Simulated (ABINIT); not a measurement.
# Single-point calculation, with input and output: MoSi$_{2}$

MoSi$_{2}$ (3 atoms in the cell), computed with Kohn-Sham DFT of a periodic cell, PBEsol, PseudoDojo NC SR PBEsol v0.4.1 standard, no spin polarisation (ABINIT 10.8.3).

The structure derives from an entry of the Crystallography Open Database.

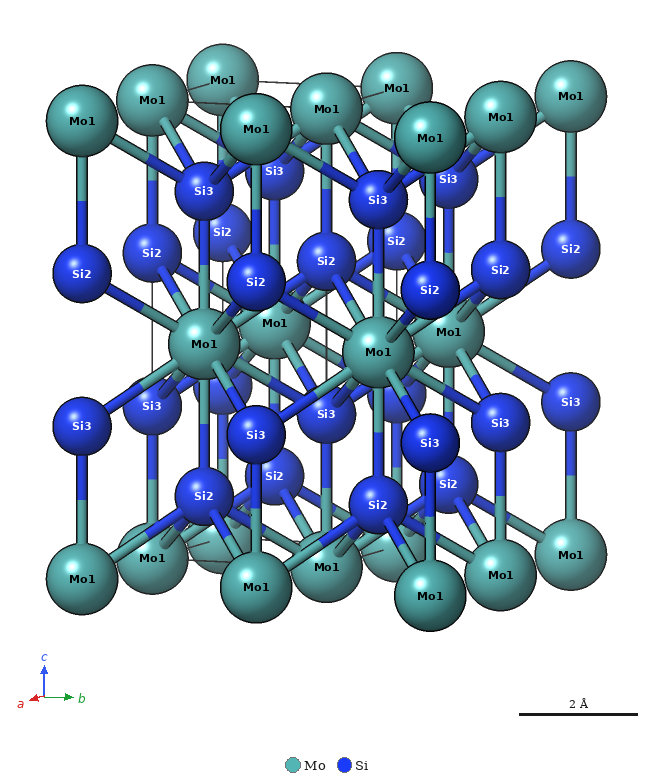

Fig. 1: The structure as given in the input (ball-and-stick view of the cell 2 times as large as that of the calculation, set on its symmetry axes, repeated 2 × 2 × 1, seen slightly off an axis; atoms are numbered from 1 in the order of the input).

Results in brief

| quantity | value |
| --- | --- |
| outcome | converged |
| space group (tolerance 0.01 Å) | I4/mmm (139) |
| electrons treated | 22 |
| free energy | −2144.4106 eV |
| Fermi energy | 12.796 eV |
| gap on the k-point mesh | none (metallic) |
| pressure | −2.69 GPa |
| largest force (length of the vector) | 0.343 eV/Å |
| hardware | 1 thread of Arm Neoverse V2, 24 GiB of memory available, shared host |
| wall time | 2.5 min |
| peak memory | 0.17 GiB |

The input
```
pp_dirpath "./"
pseudos "Mo.upf, Si.upf"

acell 3*1.0 Angstrom
rprim
    -1.6000000000     1.6000000000     3.9305000000
     1.6000000000    -1.6000000000     3.9305000000
     1.6000000000     1.6000000000    -3.9305000000
ntypat 2
znucl 42 14
natom 3
typat 1 2 2
xred
     0.0000000000     0.0000000000     0.0000000000
     0.6670000000     0.6670000000     0.0000000000
     0.3330000000     0.3330000000     0.0000000000

ecut 40.0

kptopt 1
ngkpt 10 10 10
nshiftk 1
shiftk 0.0 0.0 0.0

ixc -116133

nband 15
occopt 7
tsmear 0.1 eV

nstep 100
tolvrs 1.0e-5

iomode 3
prtwf 0
prtden 0
prteig 0
prtebands 0
enunit 1
```

Launched with:
```bash
abinit run.abi > log 2>&1
```

Output
```
.Version 10.8.3 of ABINIT
 Symmetries : space group I4/m m m (#139); Bravais tI (body-center tetrag.)
================================================================================
 Values of the parameters that define the memory need of the present run
     intxc =       0    ionmov =       0      iscf =       7    lmnmax =       6
     lnmax =       6     mgfft =      50  mpssoang =       3    mqgrid =    3001
     natom =       3  nloc_mem =       1    nspden =       1   nspinor =       1
    nsppol =       1      nsym =      16    n1xccc =    2501    ntypat =       2
    occopt =       7   xclevel =       2
       mpw =        3305          nfft =      125000          nkpt =         102
================================================================================
================================================================================

--------------------------------------------------------------------------------
------------- Echo of variables that govern the present computation ------------
--------------------------------------------------------------------------------
 -outvars: echo values of preprocessed input variables --------
            acell      1.8897261259E+00  1.8897261259E+00  1.8897261259E+00 Bohr
              amu      9.59400000E+01  2.80855000E+01
             ecut      4.00000000E+01 Hartree
           enunit           1
                       outvar_i_n : Printing only first  50 k-points.
              ixc     -116133
                       outvar_i_n : Printing only first  50 k-points.
         kptrlatt       10    0    0      0   10    0      0    0   10
          kptrlen      6.04712360E+01
            natom           3
            nband          15
            ngfft          50      50      50
             nkpt         102
            nstep         100
             nsym          16
           ntypat           2
                       prtocc : prtvol=0, do not print more k-points.
           occopt           7
           prtden           0
        prtebands           0
           prteig           0
            prtwf           0
            rprim     -1.6000000000E+00  1.6000000000E+00  3.9305000000E+00
                       1.6000000000E+00 -1.6000000000E+00  3.9305000000E+00
                       1.6000000000E+00  1.6000000000E+00 -3.9305000000E+00
          spgroup         139
           tolvrs      1.00000000E-05
           tsmear      3.67493222E-03 Hartree
            typat      1  2  2
                       outvars : Printing only first  50 k-points.
           xangst      0.0000000000E+00  0.0000000000E+00  0.0000000000E+00
                      -1.6010804650E-16  7.3892566348E-17  5.2432870000E+00
                      -2.4790727546E-17 -1.8252383232E-17  2.6177130000E+00
            xcart      0.0000000000E+00  0.0000000000E+00  0.0000000000E+00
                      -3.0256035843E-16  1.3963671314E-16  9.9083764295E+00
                      -4.6847685524E-17 -3.4492005453E-17  4.9467606462E+00
             xred      0.0000000000E+00  0.0000000000E+00  0.0000000000E+00
                       6.6700000000E-01  6.6700000000E-01 -2.6942337546E-17
                       3.3300000000E-01  3.3300000000E-01 -1.3450972118E-17
            znucl       42.00000   14.00000

================================================================================

 chkinp: Checking input parameters for consistency.

================================================================================
== DATASET  1 ==================================================================

--- !DatasetInfo
iteration_state: {dtset: 1, }
dimensions: {natom: 3, nkpt: 102, mband: 15, nsppol: 1, nspinor: 1, nspden: 1, mpw: 3305, }
cutoff_energies: {ecut:  40.0, pawecutdg:  -1.0, }
electrons: {nelect:   2.20000000E+01, charge:   0.00000000E+00, occopt:   7.00000000E+00, tsmear:   3.67493222E-03, }
meta: {optdriver: 0, ionmov: 0, optcell: 0, iscf: 7, paral_kgb: 0, }
...

 Real(R)+Recip(G) space primitive vectors, cartesian coordinates (Bohr,Bohr^-1):
 R(1)= -3.0235618  3.0235618  7.4275685  G(1)=  0.0000000  0.1653679  0.0673168
 R(2)=  3.0235618 -3.0235618  7.4275685  G(2)=  0.1653679  0.0000000  0.0673168
 R(3)=  3.0235618  3.0235618 -7.4275685  G(3)=  0.1653679  0.1653679  0.0000000
 Unit cell volume ucvol=  2.7160913E+02 bohr^3
 Angles (23,13,12)=  1.38683989E+02  1.38683989E+02  5.98570360E+01 degrees

 getcut: wavevector=  0.0000  0.0000  0.0000  ngfft=  50  50  50
         ecut(hartree)=     40.000   => boxcut(ratio)=   2.04957

--- Pseudopotential description ------------------------------------------------
- pspini: atom type   1  psp file is ./Mo.upf
12 -116133 2 -1 1640                          pspcod,pspxc,lmax,lloc,mmax
     nproj     2     2     2

- pspini: atom type   2  psp file is ./Si.upf
12 -116133 2 -1 1510                          pspcod,pspxc,lmax,lloc,mmax
     nproj     2     2     2

   6.96943745E+02                                ecore*ucvol(ha*bohr**3)
--------------------------------------------------------------------------------

================================================================================

--- !BeginCycle
iteration_state: {dtset: 1, }
solver: {iscf: 7, nstep: 100, nline: 4, wfoptalg: 0, }
tolerances: {tolvrs: 1.00E-05, }
...

     iter   Etot(hartree)      deltaE(h)  residm     vres2
 ETOT  1  -78.642359758555    -7.864E+01 7.976E-02 1.319E+03
 ETOT  2  -78.438145258052     2.042E-01 6.407E-02 4.644E+03
 ETOT  3  -78.804221436401    -3.661E-01 4.572E-02 1.441E+01
 ETOT  4  -78.805563206123    -1.342E-03 1.277E-02 8.962E-01
 ETOT  5  -78.805628524126    -6.532E-05 4.125E-03 8.156E-02
 ETOT  6  -78.805635161529    -6.637E-06 2.549E-03 3.636E-05
 ETOT  7  -78.805635168046    -6.517E-09 1.946E-03 3.131E-07

 At SCF step    7       vres2   =  3.13E-07 < tolvrs=  1.00E-05 =>converged.

 Cartesian components of stress tensor (hartree/bohr^3)
  sigma(1 1)=  7.51034237E-05  sigma(3 2)=  0.00000000E+00
  sigma(2 2)=  7.51034237E-05  sigma(3 1)=  0.00000000E+00
  sigma(3 3)=  1.23972720E-04  sigma(2 1)=  0.00000000E+00

--- !ResultsGS
iteration_state: {dtset: 1, }
comment   : Summary of ground state results
lattice_vectors:
- [ -3.0235618,   3.0235618,   7.4275685, ]
- [  3.0235618,  -3.0235618,   7.4275685, ]
- [  3.0235618,   3.0235618,  -7.4275685, ]
lattice_lengths: [   8.57045,    8.57045,    8.57045, ]
lattice_angles: [138.684, 138.684,  59.857, ] # degrees, (23, 13, 12)
lattice_volume:   2.7160913E+02
convergence: {deltae: -6.517E-09, res2:  3.131E-07, residm:  1.946E-03, diffor: null, }
etotal    :  -7.88056352E+01
entropy   :   0.00000000E+00
fermie    :   4.70240850E-01
cartesian_stress_tensor: # hartree/bohr^3
- [  7.51034237E-05,   0.00000000E+00,   0.00000000E+00, ]
- [  0.00000000E+00,   7.51034237E-05,   0.00000000E+00, ]
- [  0.00000000E+00,   0.00000000E+00,   1.23972720E-04, ]
pressure_GPa:  -2.6889E+00
xred      :
- [  0.0000E+00,   0.0000E+00,   0.0000E+00, Mo]
- [  6.6700E-01,   6.6700E-01,  -2.6942E-17, Si]
- [  3.3300E-01,   3.3300E-01,  -1.3451E-17, Si]
cartesian_forces: # hartree/bohr
- [  6.95730888E-31,   6.95730888E-31,   4.24828610E-31, ]
- [ -7.64356803E-19,  -7.64356803E-19,  -6.66852484E-03, ]
- [  7.64356803E-19,   7.64356803E-19,   6.66852484E-03, ]
force_length_stats: {min:   1.07170998E-30, max:   6.66852484E-03, mean:   4.44568322E-03, }
...

 Integrated electronic density in atomic spheres:
 ------------------------------------------------
 Atom  Sphere_radius  Integrated_density
    1        2.00000         10.59433485
    2        2.00000          1.77831343
    3        2.00000          1.77831343
================================================================================

 ----iterations are completed or convergence reached----

 Mean square residual over all n,k,spin=   59.881E-07; max=  19.456E-04
 reduced coordinates (array xred) for    3 atoms
       0.000000000000      0.000000000000      0.000000000000
       0.667000000000      0.667000000000     -0.000000000000
       0.333000000000      0.333000000000     -0.000000000000
 rms dE/dt=  4.0442E-02; max dE/dt=  4.9531E-02; dE/dt below (all hartree)
    1      -0.000000000000     -0.000000000000     -0.000000000000
    2       0.049530925270      0.049530925270     -0.049530925270
    3      -0.049530925270     -0.049530925270      0.049530925270

 cartesian coordinates (angstrom) at end:
    1      0.00000000000000     0.00000000000000     0.00000000000000
    2     -0.00000000000000     0.00000000000000     5.24328700000000
    3     -0.00000000000000    -0.00000000000000     2.61771300000000

 cartesian forces (hartree/bohr) at end:
    1      0.00000000000000     0.00000000000000     0.00000000000000
    2     -0.00000000000000    -0.00000000000000    -0.00666852483655
    3      0.00000000000000     0.00000000000000     0.00666852483655
 frms,max,avg= 3.1435728E-03 6.6685248E-03   0.000E+00  0.000E+00  0.000E+00 h/b

 cartesian forces (eV/Angstrom) at end:
    1      0.00000000000000     0.00000000000000     0.00000000000000
    2     -0.00000000000000    -0.00000000000000    -0.34290933434526
    3      0.00000000000000     0.00000000000000     0.34290933434526
 frms,max,avg= 1.6164901E-01 3.4290933E-01   0.000E+00  0.000E+00  0.000E+00 e/A
 length scales=  1.889726125908  1.889726125908  1.889726125908 bohr
              =  1.000000000000  1.000000000000  1.000000000000 angstroms
 Fermi (or HOMO) energy (eV) =  12.79591   Average Vxc (eV)= -12.45103
 Eigenvalues (   eV  ) for nkpt= 102  k points:
 kpt#   1, nband= 15, wtk=  0.00100, kpt=  0.0000  0.0000  0.0000 (reduced coord)
 -47.83010  -22.02270  -21.91663  -21.91663   -0.63469    6.47070    9.36344    9.77156
  10.16583   10.16583   13.24758   15.90147   15.92320   16.46902   16.50887
 prteigrs : prtvol=0 or 1, do not print more k-points.

--- !EnergyTerms
iteration_state     : {dtset: 1, }
comment             : Components of total free energy in Hartree
kinetic             :  2.56693105044124E+01
hartree             :  1.50030395498440E+01
xc                  : -1.35160022421482E+01
Ewald energy        : -6.27502804158359E+01
psp_core            :  2.56598058105352E+00
local_psp           : -5.54935048632164E+01
non_local_psp       :  9.71590873685564E+00
internal            : -7.88055481490350E+01
'-kT*entropy'       : -8.70190107450590E-05
total_energy        : -7.88056351680457E+01
total_energy_eV     : -2.14441057691756E+03
band_energy         : -4.25302427181739E+00
...

 Cartesian components of stress tensor (hartree/bohr^3)
  sigma(1 1)=  7.51034237E-05  sigma(3 2)=  0.00000000E+00
  sigma(2 2)=  7.51034237E-05  sigma(3 1)=  0.00000000E+00
  sigma(3 3)=  1.23972720E-04  sigma(2 1)=  0.00000000E+00

-Cartesian components of stress tensor (GPa)         [Pressure= -2.6889E+00 GPa]
- sigma(1 1)=  2.20961901E+00  sigma(3 2)=  0.00000000E+00
- sigma(2 2)=  2.20961901E+00  sigma(3 1)=  0.00000000E+00
- sigma(3 3)=  3.64740336E+00  sigma(2 1)=  0.00000000E+00

== END DATASET(S) ==============================================================
================================================================================

 -outvars: echo values of variables after computation  --------
            acell      1.8897261259E+00  1.8897261259E+00  1.8897261259E+00 Bohr
           etotal     -7.8805635168E+01
            fcart      6.9573088771E-31  6.9573088771E-31  4.2482861044E-31
                      -7.6435680276E-19 -7.6435680276E-19 -6.6685248366E-03
                       7.6435680276E-19  7.6435680276E-19  6.6685248366E-03
            rprim     -1.6000000000E+00  1.6000000000E+00  3.9305000000E+00
                       1.6000000000E+00 -1.6000000000E+00  3.9305000000E+00
                       1.6000000000E+00  1.6000000000E+00 -3.9305000000E+00
           strten      7.5103423658E-05  7.5103423658E-05  1.2397272028E-04
                       0.0000000000E+00  0.0000000000E+00  0.0000000000E+00
           xangst      0.0000000000E+00  0.0000000000E+00  0.0000000000E+00
                      -1.6010804650E-16  7.3892566348E-17  5.2432870000E+00
                      -2.4790727546E-17 -1.8252383232E-17  2.6177130000E+00
             xred      0.0000000000E+00  0.0000000000E+00  0.0000000000E+00
                       6.6700000000E-01  6.6700000000E-01 -2.6942337546E-17
                       3.3300000000E-01  3.3300000000E-01 -1.3450972118E-17
 Calculation completed.
```

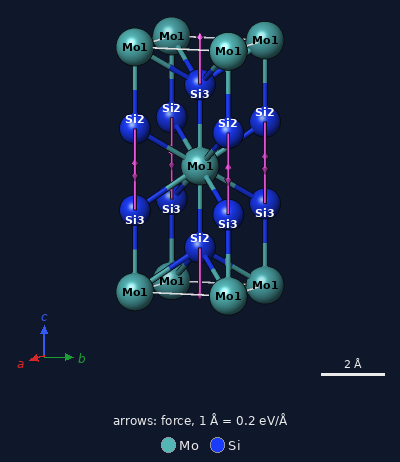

Fig. 2: Forces on the atoms as pink arrows (ball-and-stick view of the cell 2 times as large as that of the calculation, set on its symmetry axes, seen slightly off an axis; atoms are numbered from 1 in the order of the input). The largest act on Si2, Si3 (0.34 eV/Å). The geometry is not a stationary point of this energy.
